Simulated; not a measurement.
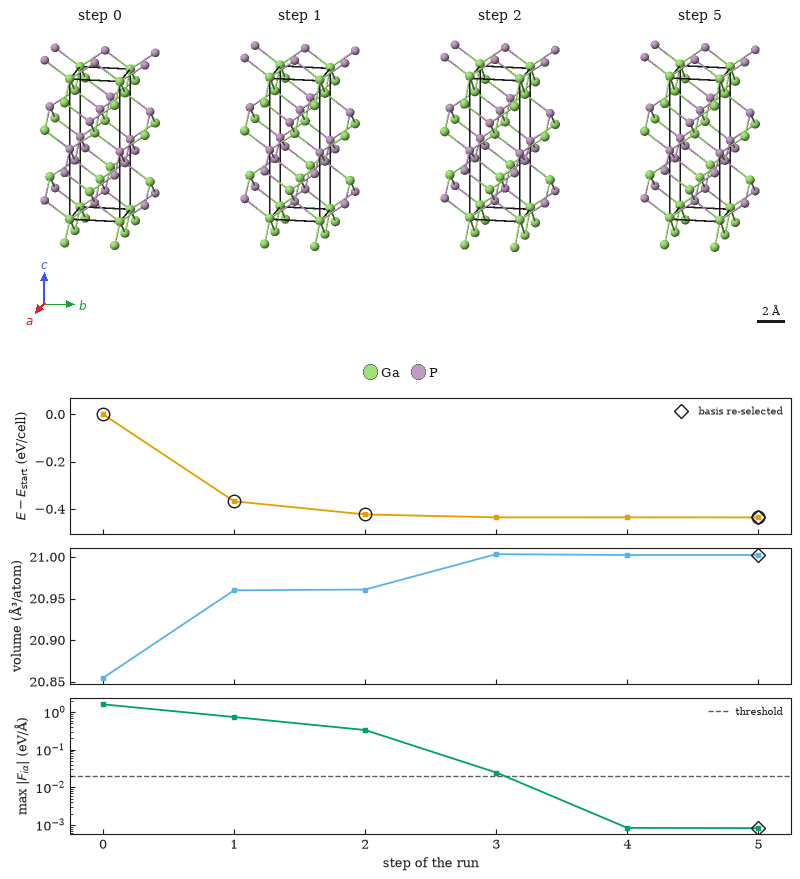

Frames of a relaxation of an interface cell of composition GaP, marked on the history of the run. The picture is a ball-and-stick view of the cell of the calculation, seen slightly off an axis.

Case: antiphase boundary on (0 0 1), species swapped.

All numbers below come from an electronic-structure code, DFT PBE, scalar-relativistic, plane waves, PAW.

Input
```yaml
crystal:
  lattice:
    - [3.892674892, 0.0, 0.0]
    - [0.0, 3.892674892, 0.0]
    - [0.0, 0.0, 11.0101472524]
  atoms:
    - { symbol: Ga, position: [0.0, 0.0, 0.0] }
    - { symbol: Ga, position: [0.5, 0.5, 0.25] }
    - { symbol: P, position: [0.0, 0.5, 0.125] }
    - { symbol: P, position: [0.5, 0.0, 0.375] }
    - { symbol: P, position: [0.0, 0.0, 0.5] }
    - { symbol: P, position: [0.5, 0.5, 0.75] }
    - { symbol: Ga, position: [0.0, 0.5, 0.625] }
    - { symbol: Ga, position: [0.5, 0.0, 0.875] }
basis:
  ecutwfc: 420
kpoints:
  mp_grid: { grid: [8, 8, 3] }
hamiltonian:
  xc: pbe
scf:
  occupations: { method: gaussian, width: 0.05 }
output:
  forces: true
  stress: true
  eigenvalues: true
  populations: true
relax:
  adjacent_minimum: "off"
  f_tol: 0.02
  max_steps: 45
  cell: { fix: [a, b, alpha, beta, gamma], stress_tol: 0.1 }
```

Command:
```bash
dft run input.yaml --threads 2 --pin off --max-ram 5120MiB --backend cpu --events-out ev --progress --plain --runs-dir out
```

> What happens along the run?

The energy falls by 0.436 eV per cell of the calculation in 4 accepted moves (5 points after the start). Largest force component: 1.6 eV/Å at the start, 0.00082 eV/Å at the end. Pressure: 1.52 GPa at the start and 0.78 GPa at the end. The SCF was repeated once at an unchanged geometry on a basis and grid sized afresh for the cell, which shifted the energy by 0.3 meV per cell of the calculation at most. The largest moves relative to the cell, 0.15 Å, are those of P3 and P6. P3 goes along +c. Largest moves by element: P 0.15 Å, Ga 0.13 Å. Cell: a = b unchanged at 3.893 Å, c 11.010 → 11.088 Å (+0.7 %). Volume +0.7 %. Some distances before and after: Ga1–Ga8 2.384 → 2.546 Å, P4–P5 2.384 → 2.231 Å, Ga1–P3 2.384 → 2.403 Å, Ga2–P3 2.384 → 2.374 Å. Among the angles between lasting bonds that change: P4–P5–P4 109.5° → 121.5°, Ga8–Ga1–Ga8 109.5° → 99.7°, P4–P5–Ga7 109.5° → 106.7°. Cost: 41 s on 2 threads of Intel(R) Xeon(R) 6975P-C (Granite Rapids), with other jobs on the host, peak memory 0.66 GiB. Energy changes below include the shifts from bases selected anew. From step 0 to 1: P atoms move most (0.11 Å), volume +0.5 %, energy −0.367 eV per cell of the calculation. From step 1 to 2: Ga atoms move most (0.08 Å), energy −55.5 meV per cell of the calculation. From step 2 to 5: Ga atoms move most (0.03 Å), volume +0.2 %, energy −12.7 meV per cell of the calculation.

```tsv
step	E − E(0), meV/atom	largest force component, eV/Å	pressure, GPa	volume, Å³/atom	note
0	0.00	1.6174	1.52	20.854	
1	-45.93	0.7432	0.86	20.960	
2	-52.88	0.3348	1.00	20.961	
3	-54.42	0.0247	0.77	21.003	
4	-54.43	0.0008	0.78	21.002	
5	-54.46	0.0008	0.78	21.002	same geometry, new basis
```
